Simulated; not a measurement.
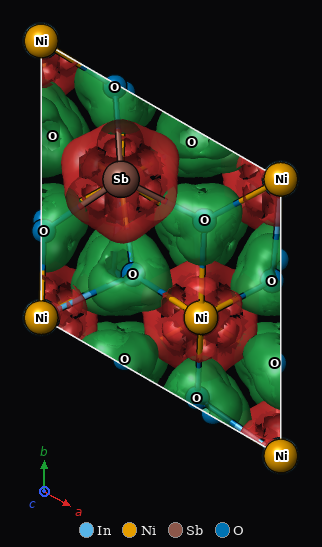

The picture shows: InNi$_{2}$SbO$_{6}$. Bonding charge density, ρ(crystal) − Σ ρ(neutral atoms): green surfaces at +0.1 and red ones at −0.1 e/Å³, in the conventional cell of the magnetic structure seen along the c axis (the regions close to the nuclei are left out). Cores are masked to 0.9 Å (In), 0.8 Å (Ni), 0.9 Å (Sb) and 0.6 Å (O).

Space group R3; spin-polarised. Net moment 0.0 μB in the 10-atom cell of the calculation; other magnetic orders weren't tried. Effective Hubbard U: 6.2 eV on Ni d. The cell comes from a database of computed structures, not from a measurement.

These are results of DFT PBE+U, scalar-relativistic, plane waves, PAW, not measurements.

In a PAW calculation such maps are meaningful between the atoms, not at the nuclei.

```xyz
30
Lattice="-2.6432 4.5781 0.0000 5.2863 0.0000 0.0000 0.0000 0.0000 -14.2400" Properties=species:S:1:pos:R:3 pbc="T T T"
In    2.6432    1.5260   -6.5644
In    0.0000    3.0521   -1.8177
In    0.0000    0.0000  -11.3111
Ni    0.0000    0.0000   -0.0232
Ni    2.6432    1.5260   -9.5166
Ni    0.0000    3.0521   -4.7700
Ni    2.6432    1.5260   -2.4705
Ni    0.0000    0.0000   -7.2173
Ni    0.0000    3.0521  -11.9639
Sb    0.0000    0.0000   -4.3297
Sb    2.6432    1.5260  -13.8231
Sb    0.0000    3.0521   -9.0763
O     1.8571    0.0680   -8.1491
O    -0.7861    1.5941   -3.4025
O     1.8571    3.1201  -12.8957
O     4.4167    1.4098  -12.8957
O     1.7735    2.9358   -8.1491
O    -0.8696    4.4618   -3.4025
O     4.2989    1.5743   -8.1491
O     1.6557    3.1003   -3.4025
O     1.6557    0.0482  -12.8957
O     1.1083    1.4572   -0.9491
O     1.1082    4.5093   -5.6959
O    -1.5349    2.9832  -10.4425
O     3.3510    2.8897   -0.9491
O     0.7079    1.3637   -5.6959
O     0.7078    4.4157  -10.4425
O     3.4702    0.2312   -0.9491
O     0.8271    1.7572  -10.4425
O    -1.8161    3.2832   -5.6959
```

What does the deformation density say about the bonding?

Answer. O–Sb (2.00 Å): Δρ is +0.05 e/Å³ at the midpoint (close to a masked core, so read it with care).
- Ni–O (2.05 Å): Δρ is −0.02 e/Å³ at the midpoint (close to a masked core, so read it with care).
- In–O (2.13 Å): Δρ is +0.013 e/Å³ at the midpoint (close to a masked core, so read it with care).
- Ni–Sb (2.89 Å): Δρ is −0.06 e/Å³ at the midpoint.
- Over the whole cell, outside the masked cores, the largest gain lies at the edge of the masked core of O, and the largest loss lies at the edge of the masked core of Sb.
- In all about 0.32 e an atom is rearranged against the free atoms.
- Bader charges: In +1.89, Ni +1.27, Sb +2.83 and O −1.21 e.

Timing: a run of the calculation behind this (10 atoms in its input) took 3.6 min of wall time on 2 threads of Arm Neoverse V1, with a peak memory of 1.8 GiB. The command was `dft run input.yaml --threads 2 --pin off --max-ram 4096MiB --backend cpu --events-out ev --progress --plain --runs-dir out`. The host was shared, and the program was a development build.
